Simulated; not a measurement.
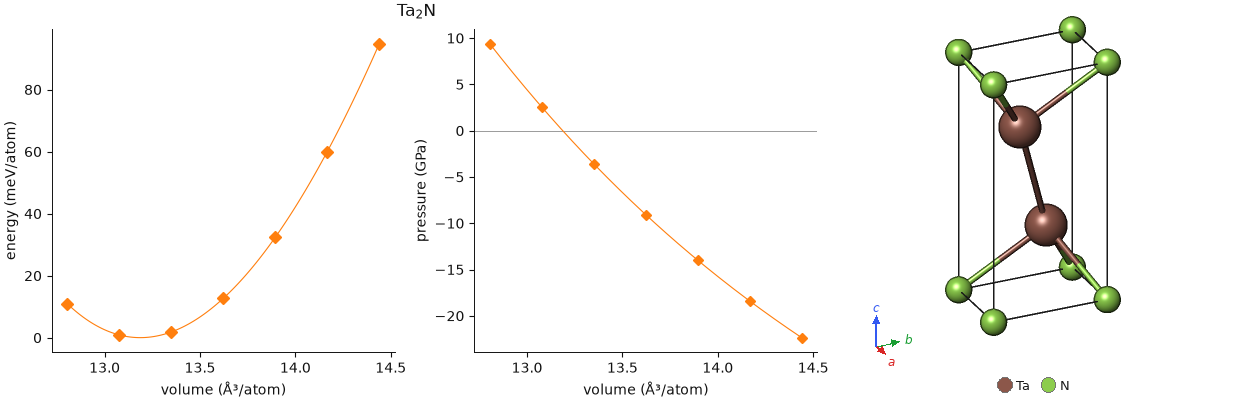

Figure. Energy and pressure against volume for Ta₂N, space group P-3m1 (No. 164). The conventional cell is drawn beside the plot.

A third-order Birch–Murnaghan fit gives V0 = 13.19 Å³/atom, B0 = 300 GPa and B′ = 4.3. The energy is 10.88 meV/atom at volume 12.80 Å³/atom and 94.75 meV/atom at 14.44 Å³/atom; the lowest computed point is at volume 13.08 Å³/atom (0.86 meV/atom), and no other minimum shows. The pressure falls from 9.38 GPa at volume 12.80 Å³/atom to −22.36 GPa at 14.44 Å³/atom, and changes sign near 13.19 Å³/atom.

Method: all-electron LAPW DFT, no spin polarisation; energies at scaled volumes of the given cell, shape and fractions fixed, counted from the fit's minimum, third-order Birch-Murnaghan fit. Level: PBEsol.

```
         setting                                   value
          k mesh                                 10×10×6
     occupations                             Fermi–Dirac
  smearing width                                 0.05 eV
      potentials  all electron LAPW, scalar relativistic
program settings               basis error eV/atom 0.002
```

Cell as given: a = 3.113 Å, b = 3.113 Å, c = 4.870 Å, α = 90.00°, β = 90.00°, γ = 120.00°; 3 atoms.

Keep in mind: the atomic fractions, and in a volume scan the shape, are frozen while scaling, which makes layered, chain and framework solids too stiff.

Time and hardware: the PBEsol equation of state behind this (3 atoms in its input) took 3.6 min of wall time on 2 threads of Arm Neoverse V1. The host was shared, and the program was a development build.
